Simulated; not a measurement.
System: LaP, space group Fm-3m (No. 225).

The given structure:
```xyz
2
Lattice="0.0000 3.0125 3.0125 3.0125 0.0000 3.0125 3.0125 3.0125 0.0000" Properties=species:S:1:pos:R:3 pbc="T T T"
La    0.0000    0.0000    0.0000
P     3.0125    3.0125    3.0125
```

Computed with an electronic-structure code: all-electron LAPW DFT, no spin polarisation; energies at scaled volumes of the given cell, shape and fractions fixed, counted from the fit's minimum, third-order Birch-Murnaghan fit. Level: r2SCAN.

| setting | value |
| --- | --- |
| k mesh | 8×8×8 |
| occupations | Fermi–Dirac |
| smearing width | 0.05 eV |
| potentials | all electron LAPW, scalar relativistic |
| program settings | basis error eV/atom 0.001 |

Describe the result: the energy and pressure against volume. The volume takes the values 25.70, 26.25, 26.79, 27.34, 27.89, 28.43, 28.98 Å³/atom.

A third-order Birch–Murnaghan fit gives V0 = 27.99 Å³/atom, B0 = 75.9 GPa and B′ = 3.9. The energy is 50.96 meV/atom at volume 25.70 Å³/atom and 7.85 meV/atom at 28.98 Å³/atom; the lowest computed point is at volume 27.89 Å³/atom (0.09 meV/atom). The pressure falls from 7.64 GPa at volume 25.70 Å³/atom to −2.47 GPa at 28.98 Å³/atom, and changes sign near 27.99 Å³/atom.

```json
{"volume (Å³/atom)": "25.70", "energy (meV/atom)": "50.96", "pressure (GPa)": "7.64"}
{"volume (Å³/atom)": "26.25", "energy (meV/atom)": "28.55", "pressure (GPa)": "5.53"}
{"volume (Å³/atom)": "26.79", "energy (meV/atom)": "13.01", "pressure (GPa)": "3.61"}
{"volume (Å³/atom)": "27.34", "energy (meV/atom)": "3.71", "pressure (GPa)": "1.87"}
{"volume (Å³/atom)": "27.89", "energy (meV/atom)": "0.09", "pressure (GPa)": "0.28"}
{"volume (Å³/atom)": "28.43", "energy (meV/atom)": "1.63", "pressure (GPa)": "-1.16"}
{"volume (Å³/atom)": "28.98", "energy (meV/atom)": "7.85", "pressure (GPa)": "-2.47"}
```

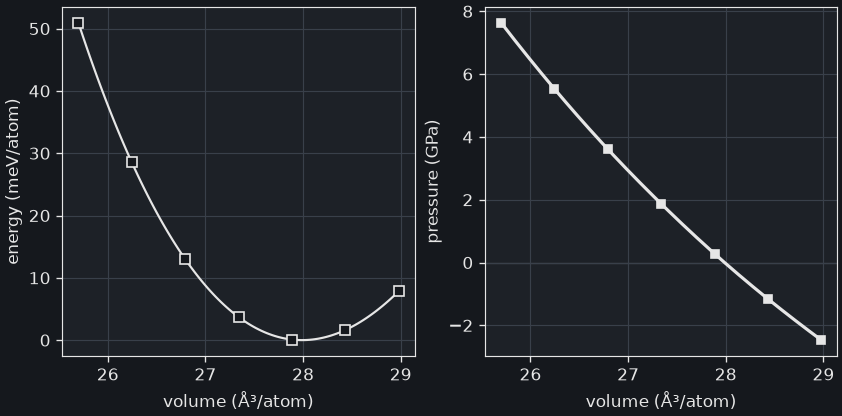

Cost: a run of the r2SCAN equation of state behind this (2 atoms in its input) took 25 s of wall time on 2 threads of AMD EPYC 7R43 (Zen 3). The host was shared, so the time is rough. The program was a development build.
